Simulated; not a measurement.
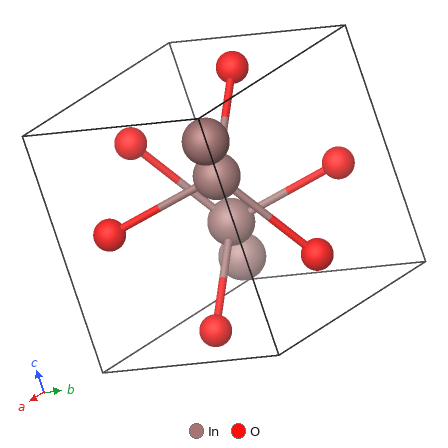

System: Zn on In in In₂O₃. The picture shows the cell.

Starting cell:
```yaml
crystal:
  lattice:
    - [2.75620, 1.59130, 4.84570]
    - [-2.75620, 1.59130, 4.84570]
    - [0.00000, -3.18260, 4.84570]
  atoms:
    - { symbol: In, position: [0.64260, 0.64260, 0.64260] }
    - { symbol: In, position: [0.85740, 0.85740, 0.85740] }
    - { symbol: In, position: [0.35740, 0.35740, 0.35740] }
    - { symbol: In, position: [0.14260, 0.14260, 0.14260] }
    - { symbol: O, position: [0.04590, 0.75000, 0.45410] }
    - { symbol: O, position: [0.75000, 0.45410, 0.04590] }
    - { symbol: O, position: [0.45410, 0.04590, 0.75000] }
    - { symbol: O, position: [0.95410, 0.25000, 0.54590] }
    - { symbol: O, position: [0.54590, 0.95410, 0.25000] }
    - { symbol: O, position: [0.25000, 0.54590, 0.95410] }
```

How it was computed, with an electronic-structure code: plane-wave DFT with PAW datasets, no spin-orbit coupling: charge states of a defect in a supercell, each relaxed, energies with the Fermi level at the host's valence band top, point-charge and alignment terms added, levels over that top; states with a carrier in a band of the host get no energy and no level, and a charge is named only where none of them lies lower; host gap over the whole zone. Level: PBEsol.

host atoms in supercell 40; wave cutoff 420 eV; k mesh 2×2×2; k shift (0.5, 0.5, 0.5) (mesh steps); xc grid 2; gaussian smearing 0.02 eV; start displacement 0 Å; electrons started on no chosen atoms; host gap 1.111 eV.

Predict the formation energy of each charge state against the Fermi level.

The stable charge changes at 0.31 eV (0/−1) above the valence band top. Of the charges run, the lowest is 0 at the valence band top, −1 at mid-gap and −1 at the conduction band bottom, 1.11 eV higher. With the Fermi level at mid-gap the formation energy is 2.4 eV against the elements' standard states.

```tsv
charge	formation energy with the Fermi level at the valence band top (eV)
0	2.62
-1	2.93
```

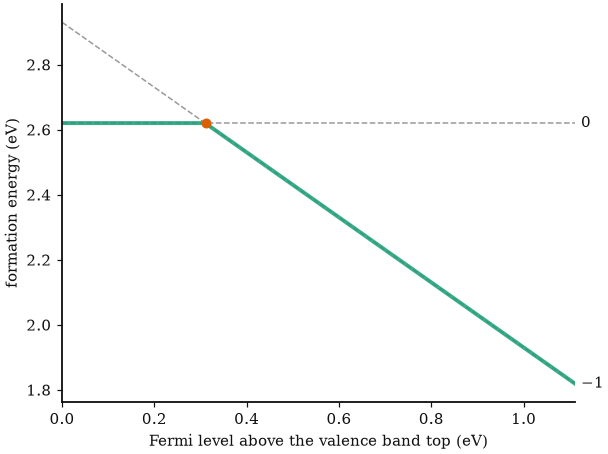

The thick line follows the lowest charge state; the axis spans the host's computed gap.

Keep in mind: no random start, atoms held to the supercell's symmetry; small supercell.

Wall time of the runs with 40 atoms in the input: PBEsol single point, 2.5 s; PBEsol relaxation (2 runs), 43 to 84 s each. They ran on 8 threads of Arm Neoverse V1. Launch command: `dft run input.yaml --threads 8 --pin off --max-ram 16384MiB --backend cpu --events-out ev --progress --plain --runs-dir out`. Each time covers all that its run computed. The machines were shared with other jobs. The program was a development build.
